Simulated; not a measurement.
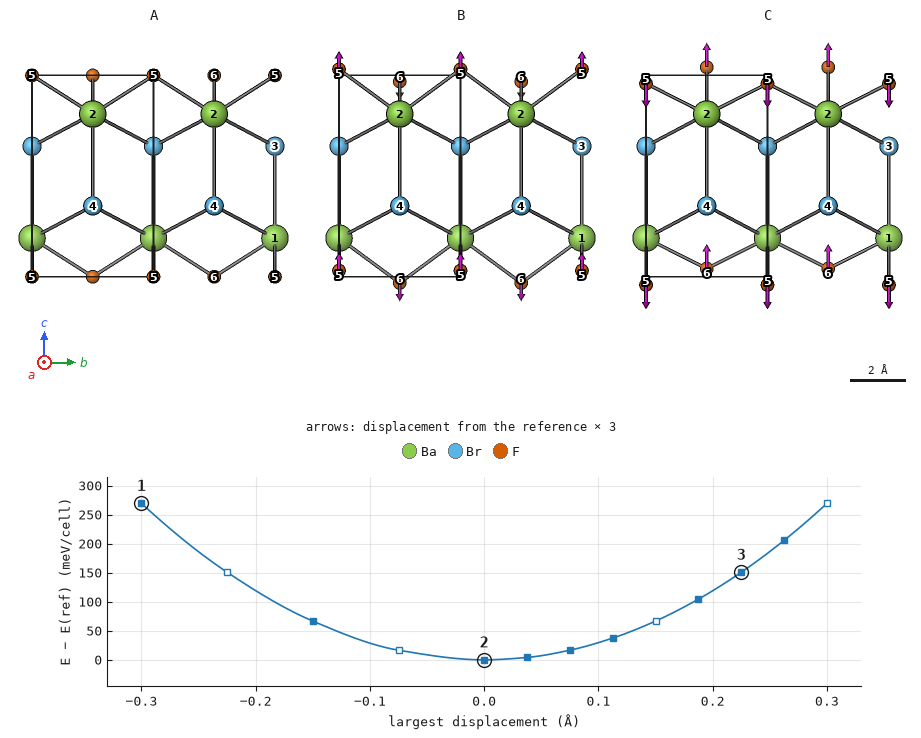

Solid BaBrF (P4/nmm): a normal mode at the zone centre is frozen in with the cell fixed, the amplitude being the largest displacement of an atom. The frames are shuffled; the numbered points of the plot belong to them. Hollow markers are points alike by symmetry, not computed again. A ball-and-stick model of the cell of the calculation, repeated 1 × 2 × 1 with one cell outlined, seen along the a axis. Purple arrows: displacements from the reference.

All numbers below come from DFT PBEsol, scalar-relativistic, plane waves, PAW. Set-up: plane-wave cutoff 420 eV; k-point mesh 6 × 6 × 4; occupations gaussian; smearing width 0.05 eV; no spin polarisation. Energies (free energies at the smearing named) are counted from the relaxed crystal.

Q: Which frame belongs to which numbered point?

A: Point 1 is frame C (the amplitude −0.30 Å, 269.5 meV/cell); 2 is frame A (the amplitude 0.00 Å, 0.0 meV/cell); 3 is frame B (the amplitude 0.225 Å, 150.8 meV/cell). The harmonic wavenumber of the mode is 206 cm⁻¹, a stable vibration. Of the computed points the lowest is at the amplitude 0.00 Å, 0.0 meV/cell. The well is symmetric. At the highest point the shortest interatomic distance is 2.49 Å, against 2.64 Å in the reference. The distortion takes the space group from P4/nmm to Pmmn.

Wall times, where recorded: PBEsol single point (9 runs, 6 atoms), 3.5 to 5.7 s each; PBEsol phonon run, 36 s. They ran on 2 threads of Intel Xeon Platinum 8375C (Ice Lake). Launch command: `dft run input.yaml --threads 2 --pin off --max-ram 5120MiB --backend cpu --events-out ev --progress --plain --runs-dir out`. This isn't a like-for-like benchmark. The hosts were shared with other jobs. The program was a development build.
